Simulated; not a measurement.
## AlN: a changed input and its effect

System: AlN (I-4m2, 2 atoms in the cell).
Method of the first run: DFT PBE, scalar-relativistic, plane waves, PAW, no spin polarisation.

The structure derives from a Materials Project entry. Text and figures count atoms from 1; the logs count them from 0 in places.

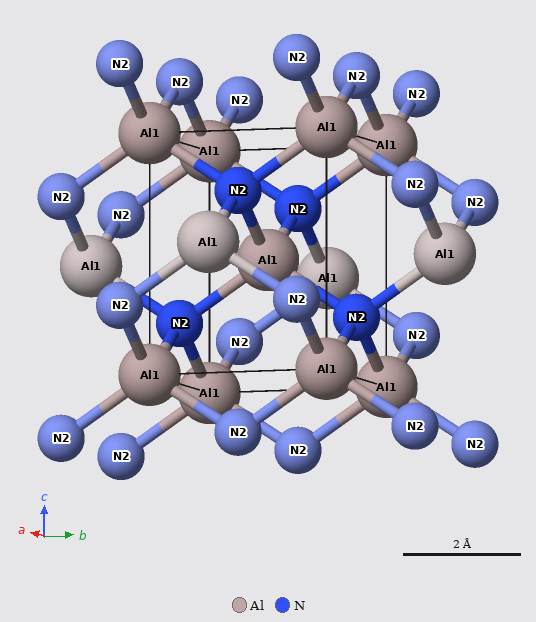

Fig. 1: The input geometry (ball-and-stick view of the cell 2 times as large as that of the calculation, set on its symmetry axes, seen at an oblique angle; neighbours outside the cell are drawn fainter; atoms are numbered from 1 in the order of the input).

### Input, the first run
```yaml
crystal:
  lattice:
    - [0.0, 2.2636360209, 2.0825451393]
    - [2.2636360209, 0.0, 2.0825451393]
    - [2.2636360209, 2.2636360209, 0.0]
  atoms:
    - { symbol: Al, position: [0.0, 0.0, 0.0] }
    - { symbol: "N", position: [0.75, 0.75, 0.75] }
basis:
  ecutwfc: 420
kpoints:
  mp_grid: { grid: [10, 10, 10] }
hamiltonian:
  xc: pbe
scf:
  occupations: { method: gaussian, width: 0.05 }
output:
  forces: true
  stress: true
  eigenvalues: true
  write_density: true
  write_potential: true
  elf: true
  volumetric_format: npy
```

Launched with:
```bash
dft run input.yaml --threads 1 --pin off --max-ram 2560MiB --backend cpu --events-out ev --progress --plain --runs-dir out
```

Hardware: 1 thread of AMD EPYC (Zen 3), 32 GiB of memory available, shared host.

### Output, shortened to warnings, some set-up lines, iterations and results (the first run)
```
Basis set: ecut = 420 eV, 411 PW (Γ), exchange–correlation on 48×48×48 points (8 copies of the dense FFT grid, shifted against one another)
Symmetry: 8 space group operations
k-points: 102 of 1000 (time reversal used)
Initial density: superposition of atomic densities (neutral atoms: chi_scale 0, normalization atom), corrected by the library's trained network
[...]
SCF iter   1: F=—  HF=-924.176562 eV  |F-HF|=—  |Δ(HF+E_count)|=         —  Δρ=7.97e-4  dr2=7.04e-5  ethr=1.77e-3  ⟨swp⟩=4.7  Hψ=5952  notcnv=0
SCF iter   2: F=—  HF=-924.176687 eV  |F-HF|=—  |Δ(HF+E_count)|=   1.26e-4  Δρ=3.72e-4  dr2=1.35e-5  ethr=8.80e-7  ⟨swp⟩=2.0  Hψ=1896  notcnv=0
SCF iter   3: F=—  HF=-924.176720 eV  |F-HF|=—  |Δ(HF+E_count)|=   3.27e-5  Δρ=1.19e-4  dr2=2.12e-6  ethr=1.68e-7  ⟨swp⟩=2.1  Hψ=1152  notcnv=0
SCF iter   4: F=-924.176720 eV  HF=-924.176720 eV  |F-HF|=7.33e-8  |Δ(HF+E_count)|=   1.86e-7  Δρ=2.47e-5  dr2=8.47e-8  ethr=2.65e-8  ⟨swp⟩=2.7  Hψ=1189  notcnv=0
SCF iter   5: F=-924.176720 eV  HF=-924.176720 eV  |F-HF|=5.39e-9  |Δ(HF+E_count)|=   9.57e-8  Δρ=7.62e-6  dr2=4.81e-9  ethr=1.06e-9  ⟨swp⟩=2.7  Hψ=1249  notcnv=0
SCF iter   6: F=-924.176720 eV  HF=-924.176720 eV  |F-HF|=4.46e-11  |Δ(HF+E_count)|=   5.86e-9  Δρ=5.40e-7  dr2=2.40e-11  ethr=6.01e-11  ⟨swp⟩=4.1  Hψ=3639  notcnv=0
SCF 1 converged in 6 iterations: F = -924.176720 eV  dr2 = 2.40e-11
SCF converged after 6 iterations
Free energy (F): -924.176720 eV
Harris-Foulkes:  -924.176720 eV  (|F-HF|=4.46e-11)
Internal energy: -924.176720 eV  (E = F + TS)
E sigma→0 (E₀):  -924.176720 eV
Fermi energy:    8.410940 eV
--- Per-component energies (eV) ---
  E_band       = 13.887157
  E_kinetic    = 158.327359
  E_local      = -224.421218  (includes V_loc(G=0)·N_el)
  E_nonlocal   = 55.266674
  E_hartree    = 77.676428
  E_xc         = -101.511199
  E_vxc        = -107.540215  (∫ρ·V_xc dr)
  E_paw        = -595.003714  (= ΣΔE_a)
  E_vpaw       = -23.098387  (= ΣTr[D̂ρ^β])
  E_aug_tail   = 0.000097  (compensation charges beyond the density's cutoff)
  E_ewald      = -294.511146
  E_smearing   = -0.000000  (= −TS)
  E_closure    = 0.000000  (closes the sum)
  Σ components = -924.176720   (vs F -924.176720, Δ=0.00e0)
--- Forces (eV/Å), atoms counted from 1 ---
  atom   1  Al    -0.00000000     0.00000000     0.00000000
  atom   2  N      0.00000000     0.00000000     0.00000000
  max |Σ_I F_I| component: 1.25e-16 eV/Å
--- Stress (GPa, compression-positive) ---
       -3.389583       0.000000       0.000000
        0.000000      -3.389583       0.000000
        0.000000       0.000000       5.093504
  P = ⅓ Tr σ = -0.5619 GPa (-5.619 kbar)
```

The input of the second run differs as follows (lines with − go, lines with + come):
```diff
+  xc_grid: 4
+  dispersion: d4
-  write_density: true
-  write_potential: true
-  elf: true
-  volumetric_format: npy
```

How does the second run compare with the first run?

The total energies belong to different models, so their difference says nothing on which is more stable or more accurate. The pressure goes from −0.56 to −5.02 GPa. The number of SCF iterations is the same.

### Output, shortened to warnings, some set-up lines, iterations and results (the second run)
```
Basis set: ecut = 420 eV, 411 PW (Γ), exchange–correlation on 96×96×96 points (64 copies of the dense FFT grid, shifted against one another)
Symmetry: 8 space group operations
k-points: 102 of 1000 (time reversal used)
Initial density: superposition of atomic densities (neutral atoms: chi_scale 0, normalization atom), corrected by the library's trained network
[...]
SCF iter   1: F=—  HF=-924.777519 eV  |F-HF|=—  |Δ(HF+E_count)|=         —  Δρ=7.97e-4  dr2=7.02e-5  ethr=1.77e-3  ⟨swp⟩=4.7  Hψ=5952  notcnv=0
SCF iter   2: F=—  HF=-924.777604 eV  |F-HF|=—  |Δ(HF+E_count)|=   8.55e-5  Δρ=3.72e-4  dr2=1.35e-5  ethr=8.78e-7  ⟨swp⟩=2.0  Hψ=1896  notcnv=0
SCF iter   3: F=—  HF=-924.777637 eV  |F-HF|=—  |Δ(HF+E_count)|=   3.27e-5  Δρ=1.17e-4  dr2=2.05e-6  ethr=1.68e-7  ⟨swp⟩=2.2  Hψ=1165  notcnv=0
SCF iter   4: F=-924.777637 eV  HF=-924.777637 eV  |F-HF|=6.91e-8  |Δ(HF+E_count)|=   1.52e-7  Δρ=2.45e-5  dr2=8.42e-8  ethr=2.56e-8  ⟨swp⟩=2.7  Hψ=1187  notcnv=0
SCF iter   5: F=-924.777637 eV  HF=-924.777637 eV  |F-HF|=5.32e-9  |Δ(HF+E_count)|=   9.17e-8  Δρ=7.55e-6  dr2=4.72e-9  ethr=1.05e-9  ⟨swp⟩=2.7  Hψ=1242  notcnv=0
SCF iter   6: F=-924.777637 eV  HF=-924.777637 eV  |F-HF|=4.55e-11  |Δ(HF+E_count)|=   5.81e-9  Δρ=5.45e-7  dr2=2.43e-11  ethr=5.90e-11  ⟨swp⟩=1.2  Hψ=2555  notcnv=0
SCF 1 converged in 6 iterations: F = -924.777637 eV  dr2 = 2.43e-11
SCF converged after 6 iterations
Free energy (F): -924.777637 eV
Harris-Foulkes:  -924.777637 eV  (|F-HF|=4.55e-11)
Internal energy: -924.777637 eV  (E = F + TS)
E sigma→0 (E₀):  -924.777637 eV
Fermi energy:    8.410941 eV
--- Per-component energies (eV) ---
  E_band       = 13.887165
  E_kinetic    = 158.327350
  E_local      = -224.421218  (includes V_loc(G=0)·N_el)
  E_nonlocal   = 55.266689
  E_hartree    = 77.676423
  E_xc         = -101.511206
  E_vxc        = -107.540202  (∫ρ·V_xc dr)
  E_paw        = -595.003714  (= ΣΔE_a)
  E_vpaw       = -23.098388  (= ΣTr[D̂ρ^β])
  E_aug_tail   = 0.000097  (compensation charges beyond the density's cutoff)
  E_ewald      = -294.511146
  E_disp       = -0.600911  (pairwise vdW)
  E_smearing   = -0.000000  (= −TS)
  E_closure    = 0.000000  (closes the sum)
  Σ components = -924.777637   (vs F -924.777637, Δ=0.00e0)
--- Forces (eV/Å), atoms counted from 1 ---
  atom   1  Al    -0.00000000    -0.00000000     0.00000000
  atom   2  N      0.00000000     0.00000000    -0.00000000
  max |Σ_I F_I| component: 1.11e-16 eV/Å
--- Stress (GPa, compression-positive) ---
       -7.884540      -0.000000       0.000000
       -0.000000      -7.884540       0.000000
        0.000000       0.000000       0.698810
  P = ⅓ Tr σ = -5.0234 GPa (-50.234 kbar)
```

### The two runs side by side

| quantity | the first run | the second run |
| --- | --- | --- |
| outcome | converged | converged |
| free energy per atom (eV) | −462.0884 | −462.3888 |
| gap on the mesh (eV) | 2.93 | 2.93 |
| pressure (GPa) | −0.56 | −5.02 |
| largest force (eV/Å) | 0.000 | 0.000 |
| SCF iterations | 6 | 6 |
| irreducible k-points | 102 | 102 |
| plane waves at Γ | 411 | 411 |
| wall time (shared host) | 2.5 s | 2.6 s |
